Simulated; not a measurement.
Given this structure:

```
CELL_PARAMETERS angstrom
0.00000 -2.56602 0.00000
-3.90751 0.00000 0.00000
1.95376 1.28301 -3.26298
ATOMIC_POSITIONS crystal
C 0.00000 0.00000 0.00000
C 0.49904 0.00000 0.00000
```

Describe what this structure looks like.

Answer. The element is carbon. Strictly the space group is Cmmm (No. 65, within 0.01 Å). It is a distorted form of a primitive hexagonal structure, space group P6/mmm (No. 191) within 0.25 Å: simple hexagonal. The cell holds two atoms. The neighbours of C are two C in a linear arrangement at 1.28 Å. The bonds build C chains along [100].

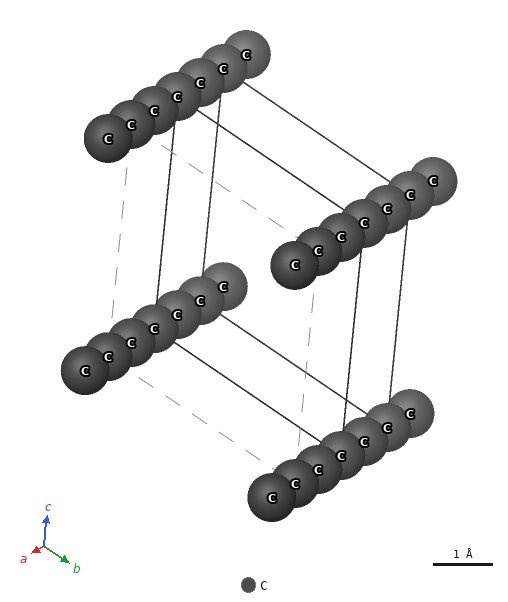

This ball-and-stick model is shown slightly off an axis. The solid frame is a single unit cell within a 2×1×1 block. Atoms of adjacent cells appear where they bond to atoms in the box. Colours: carbon dark grey.

Its origin is a structure based on an entry of the Crystallography Open Database. What is shown is the relaxed result from DFT PBE, scalar-relativistic, plane waves, PAW.

Timing: the PBE cell relaxation behind this (2 atoms in its input) took 10 s of wall time on 2 threads of Arm Neoverse V2, with a peak memory of 0.55 GiB. The host was shared, and the program was a development build.
